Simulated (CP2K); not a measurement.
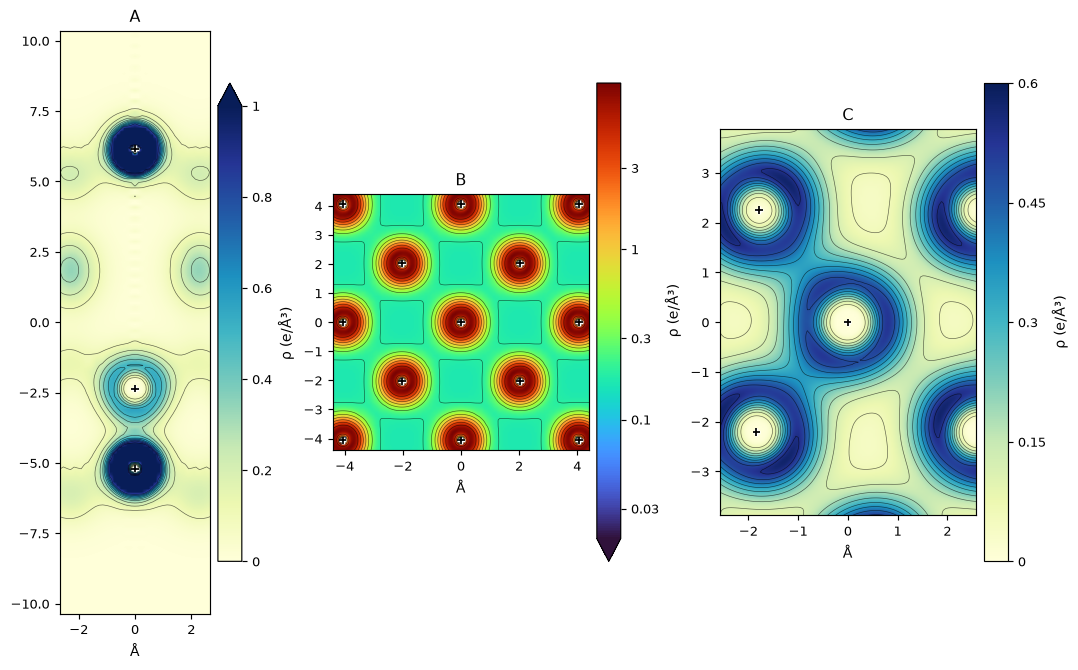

The valence charge density (pseudo) of 3 systems, each on a plane through atoms (crosses mark nuclei in the plane).

These are results of Kohn-Sham DFT of a periodic cell, PBE, GTH-PBE with UZH-TZVP basis in CP2K, not measurements.

System 1: Te, the (101) plane of the conventional cell. Space group P1; changed on purpose from its base cell (atoms moved at random by about 0.05 A); not relaxed (largest force 0.3 eV/Å).

```
Te
1.0
     4.45400    0.00000    0.00000
    -2.22700    3.85728    0.00000
     0.00000    0.00000    5.92400
Te
3
Direct
  0.72636 0.72628 0.99901
  0.00652 0.27843 0.67379
  0.27379 0.01099 0.33305
```

System 2: CdHgTe2 (slab), the (100) plane of the calculation cell, a cut from vacuum to vacuum. Not relaxed (largest force component 0.8 eV/Å).

System 3: Ti, the (001) plane of the conventional cell. Space group Fm-3m; computed pressure about 4 GPa in this cell.

Which map belongs to which system?

Answer. Panel A is system 2, CdHgTe2: the plane holds Hg, Te and Cd. Hg–Te (2.85 Å): the density is about 0.33 e/Å³ at the midpoint. Panel B is system 3, Ti: the plane holds Ti. Ti–Ti (2.87 Å): the density is about 0.19 e/Å³ at the midpoint. Panel C is system 1, Te: the plane holds Te. Te–Te (2.87 Å): ρ at the midpoint is about 0.36 e/Å³.

Timing: 3 timed runs behind this took 16 s to 1.7 min of wall time each, on 1 to 2 threads of Arm Neoverse V1 or Arm Neoverse V2. Launch command of the longest: `OMP_NUM_THREADS=1 cp2k.psmp -i ti_scf.inp -o ti_scf.out`. The hosts were shared, so the times are rough.
